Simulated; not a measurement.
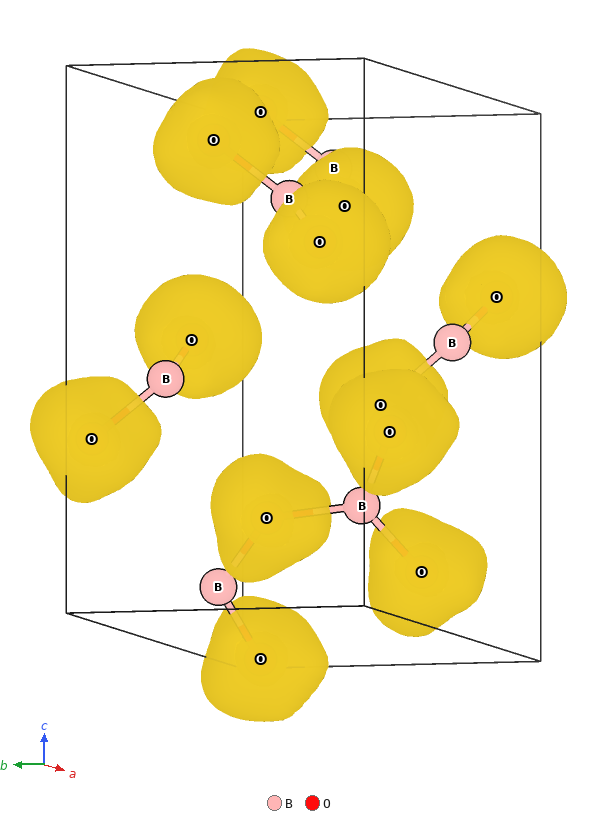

*B2O3. Isosurface of the ELF at 0.7 (yellow), seen at an oblique angle. Core shells and regions of very low density are left out. Sticks mark near contacts.*

Space group P3₁21.

Computed with DFT LDA, scalar-relativistic, plane waves, PAW.

In a PAW calculation such maps are meaningful between the atoms, not at the nuclei.

```yaml
crystal:
  lattice:
    - [4.28919, 0.00000, 0.00000]
    - [-2.14460, 3.71455, 0.00000]
    - [0.00000, 0.00000, 8.05061]
  atoms:
    - { symbol: B, position: [0.24271, 0.39543, 0.77348] }
    - { symbol: B, position: [0.60457, 0.84727, 0.10682] }
    - { symbol: B, position: [0.15273, 0.75729, 0.44015] }
    - { symbol: B, position: [0.84727, 0.60457, 0.89318] }
    - { symbol: B, position: [0.39543, 0.24271, 0.22652] }
    - { symbol: B, position: [0.75729, 0.15273, 0.55985] }
    - { symbol: O, position: [0.56140, 0.39827, 0.79167] }
    - { symbol: O, position: [0.60173, 0.16313, 0.12500] }
    - { symbol: O, position: [0.83687, 0.43860, 0.45833] }
    - { symbol: O, position: [0.16313, 0.60173, 0.87500] }
    - { symbol: O, position: [0.39827, 0.56140, 0.20833] }
    - { symbol: O, position: [0.43860, 0.83687, 0.54167] }
    - { symbol: O, position: [0.00000, 0.14738, 0.66667] }
    - { symbol: O, position: [0.85262, 0.85262, 0.00000] }
    - { symbol: O, position: [0.14738, 0.00000, 0.33333] }
```

Q: Identify the bonds, lone pairs and shells in this picture.

A: At this value the surface marks out nine regions on O in which the atom's valence shell and bonds are merged, counted in one cell of 15 atoms. Regions shared between cells count once. Profiles from the grid: B–O (1.36 Å): the ELF peaks at about 0.90 between the atoms; a polar covalent bond.

Run time: the LDA single point behind this (15 atoms in its input) took 16 s on 8 threads of Intel Xeon Platinum 8488C (Sapphire Rapids), with a peak memory of 1.1 GiB. Launch command: `dft run input.yaml --threads 8 --pin off --max-ram 22528MiB --backend cpu --events-out ev --progress --plain --runs-dir out`. The host was shared, and the program was a development build.
